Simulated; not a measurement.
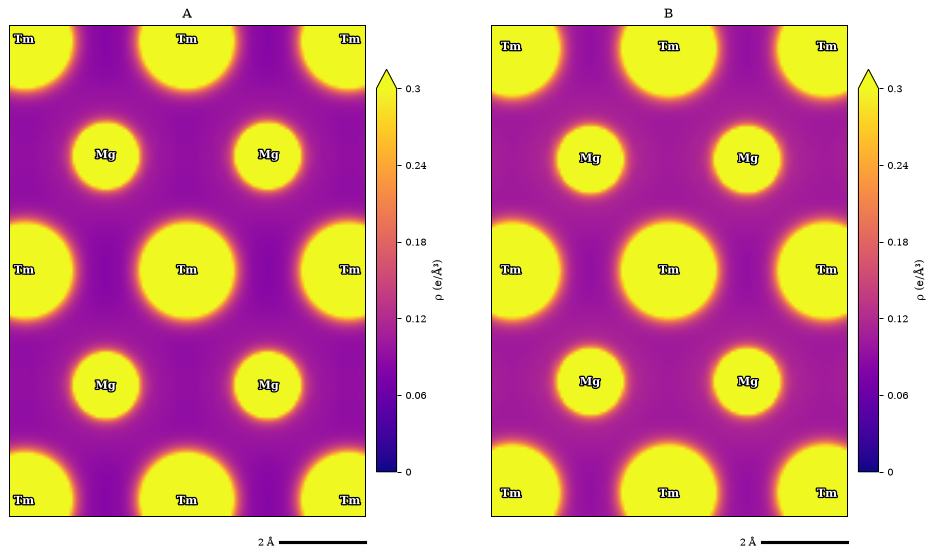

TmMg. The valence charge density (pseudo) of two cells that differ in size, on the (011̄) plane of each (indices in the axes of the calculation cell), at one length scale and on one colour scale: A has 28.7 Å³ an atom and B 26.1.

Space group Pm-3m; computed without spin polarisation; no Hubbard U on the f states and no spin–orbit coupling.

Method: DFT PBE, scalar-relativistic, plane waves, PAW; 4f electrons in the core of a trivalent norm-conserving potential.

Core electrons are replaced by pseudopotentials, and the valence fields are smoothed inside the atomic spheres.

> What changes from the larger cell to the smaller?

From the larger cell to the smaller, the shortest Tm–Mg contact goes from 3.34 to 3.24 Å, and the density at its midpoint from 0.1 to 0.11 e/Å³; the pressure goes from −3.5 to 0.0 GPa.

Wall time of the runs with 2 atoms in the input: PBE single point, 8.9 s; PBE cell relaxation, 22 s. They ran on one thread of Arm Neoverse V2. This isn't a like-for-like benchmark. The hosts were shared with other jobs. The program was a development build.
